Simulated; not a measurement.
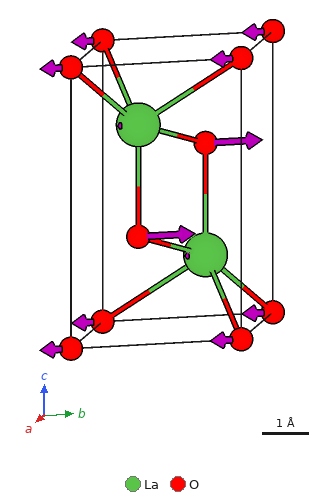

One vibrational mode of solid La2O3 at the zone centre. The purple arrows are the displacements of the atoms (eigenvector over the root of the mass), of arbitrary overall length and sign. A ball-and-stick model of the cell of the calculation, seen slightly off an axis.

Theory: DFT PBE, scalar-relativistic, plane waves, PAW.

Input
```yaml
crystal:
  lattice:
    - [3.9403681579, 0.0, 0.0]
    - [-1.970184079, 3.412458925, 0.0]
    - [0.0, 0.0, 6.1881044843]
  atoms:
    - { symbol: La, position: [0.6666666667, 0.3333333333, 0.7526168428] }
    - { symbol: La, position: [0.3333333333, 0.6666666667, 0.2473831572] }
    - { symbol: O, position: [0.6666666667, 0.3333333333, 0.3547189015] }
    - { symbol: O, position: [0.3333333333, 0.6666666667, 0.6452810985] }
    - { symbol: O, position: [0.0, 0.0, 0.0] }
basis:
  ecutwfc: 420
kpoints:
  mp_grid: { grid: [6, 6, 4] }
hamiltonian:
  xc: pbe
scf:
  occupations: { method: fixed }
output:
  eigenvalues: true
phonons:
  method: dfpt
  dielectric: true
  rigid_motions: translations
  eigenvectors: true
  qmesh: [2, 2, 1]
  temperatures: { t_max: 1000, t_step: 100 }
  qpath:
    path:
      - [[0.0, 0.0, 0.0], [0.5, 0.0, 0.0], [0.33333333, 0.33333333, 0.0], [0.0, 0.0, 0.0], [0.0, 0.0, 0.5], [0.5, 0.0, 0.5], [0.33333333, 0.33333333, 0.5], [0.0, 0.0, 0.5]]
      - [[0.5, 0.0, 0.5], [0.5, 0.0, 0.0]]
      - [[0.33333333, 0.33333333, 0.5], [0.33333333, 0.33333333, 0.0]]
    npoints: 8
```

Launched with:
```bash
dft run input.yaml --threads 1 --pin off --max-ram 2560MiB --backend cpu --events-out ev --progress --plain --runs-dir out
```

Frequencies are those without the non-analytic (LO–TO) term.

> Describe the mode and give its frequency.

This is the E_u mode (doubly degenerate; one member of the set is drawn) at 344 cm⁻¹, optical level 5 of 8, counted from below, infrared-active by symmetry. The O (2d) sublattice moves against the O (1a) and La sublattices, along b; it stretches the shortest La–O bonds (2.37 Å); the kinetic energy is shared as O 94 %, La 6 %. Its infrared intensity is 33 (D/Å)²/amu for the set.

Time and hardware: the PBE phonon run behind this took 4 min on one thread of Intel Xeon Platinum 8488C (Sapphire Rapids), with a peak memory of 0.87 GiB. The host was shared with other jobs. The program was a development build.
